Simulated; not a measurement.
The structure in question:

```
Ti Se
1.0
     3.46382    0.00000    0.00000
    -1.73191    2.99975    0.00000
     0.00000    0.00000    5.88143
Ti Se
1 2
Direct
  0.00000 0.00000 0.00000
  0.33333 0.66667 0.25520
  0.66667 0.33333 0.74480
```

> What crystal do these data define?

Formula: TiSe₂. The lattice is primitive hexagonal and the space group P-3m1 (No. 164). The prototype is cadmium iodide (CdI₂, 1T) type. One cell contains 1 Ti, 2 Se, 3 atoms in all. The polyhedra are TiSe6 octahedra; they share edges. The Ti atoms are each bonded to six Se in an octahedral arrangement at 2.50 Å. The coordination shell of Se holds three Ti in a trigonal pyramidal arrangement at 2.50 Å. Some metal-metal contacts may not be counted. The contacts within bonding distance build TiSe2 layers parallel to (001).

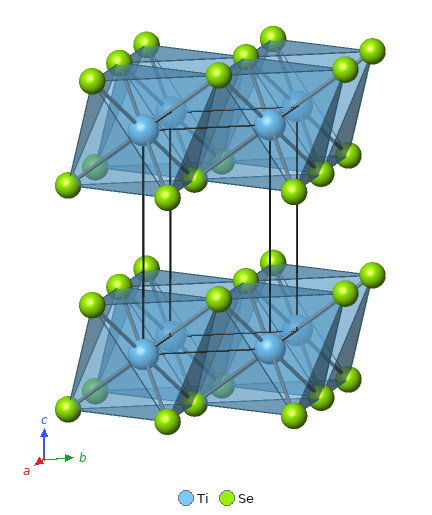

Structure drawing (polyhedral), viewed slightly off an axis. The lines enclose the conventional unit cell; boundary atoms appear with their images. Some neighbours outside the box are added. Colours: titanium blue, selenium green.

The initial geometry was an entry, possibly a prediction, of the Crystallography Open Database. The cell was then strained or its atoms displaced on purpose. The program was used for an electronic-structure calculation on it.

At this level of theory the cell isn't at rest (compressed, at 7 GPa and forces up to 0.7 eV/Å), so its distances can differ from those at equilibrium, the more so the softer the solid.

Time and hardware: the run behind this (3 atoms in its input) took 70 s (wall time) on one thread of Arm Neoverse V1, with a peak memory of 0.67 GiB. Command: `dft run input.yaml --threads 1 --pin off --max-ram 6144MiB --backend cpu --events-out ev --progress --plain --runs-dir out`. The host was shared with other jobs. The program was a development build.
